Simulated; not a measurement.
DyAl2Si2 (C2/m, No. 12): coordinates from a relaxation with DFT, PAW plane waves, r2scan.

```cif
data_structure
_symmetry_space_group_name_H-M 'P 1'
_symmetry_Int_Tables_number 1
_cell_length_a 7.1905
_cell_length_b 4.2019
_cell_length_c 6.7244
_cell_angle_alpha 90.000
_cell_angle_beta 90.044
_cell_angle_gamma 90.000
_cell_volume 203.17
loop_
_atom_site_label
_atom_site_type_symbol
_atom_site_fract_x
_atom_site_fract_y
_atom_site_fract_z
_atom_site_occupancy
Si1 Si 0.33329 0.00000 0.73876 1
Si2 Si 0.66671 0.00000 0.26124 1
Dy1 Dy 0.00000 0.00000 0.00000 1
Al1 Al 0.33152 0.00000 0.36176 1
Al2 Al 0.66848 0.00000 0.63824 1
Si3 Si 0.83329 0.50000 0.73876 1
Si4 Si 0.16671 0.50000 0.26124 1
Dy2 Dy 0.50000 0.50000 0.00000 1
Al3 Al 0.83152 0.50000 0.36176 1
Al4 Al 0.16848 0.50000 0.63824 1
```

**What will a projected-potential map along [011] show? Computed as the sum of neutral-atom potentials (tabulated electron scattering factors, B = 0.5 Å²) projected along the beam and smoothed by 0.25 Å; brighter is more positive. The display is stretched by a gamma of 0.7; percentages refer to the linear signal.**

The columns repeat on an oblique net of 3.56 × 4.01 Å with an angle of 116° (plane group p2). The brightest columns hold 1 Dy per repeat; in falling brightness follow 1 Si (about 30 %), 1 Al (about 30 %). Brightness is counted from the darkest point of the image. The shortest distance between visible columns is 1.20 Å in projection (between Si columns). Along the beam the structure repeats every 7.93 Å (by the cell; the image doesn't show it).

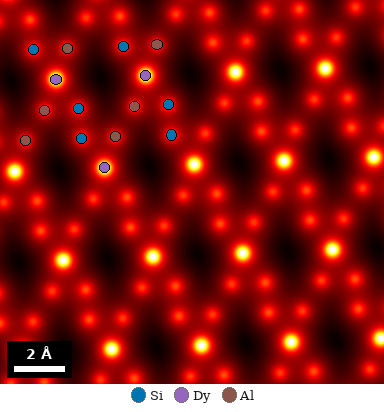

The simulated image, with the columns of the model marked in one corner.

Time and hardware: the run behind this (10 atoms in its input) needed 14 min of wall time on 2 threads of Arm Neoverse N1, with a peak memory of 1.1 GiB. The command was `dft run input.yaml --threads 2 --pin off --max-ram 4096MiB --backend cpu --events-out ev --progress --plain --runs-dir out`. The host was shared with other jobs. The program was a development build.
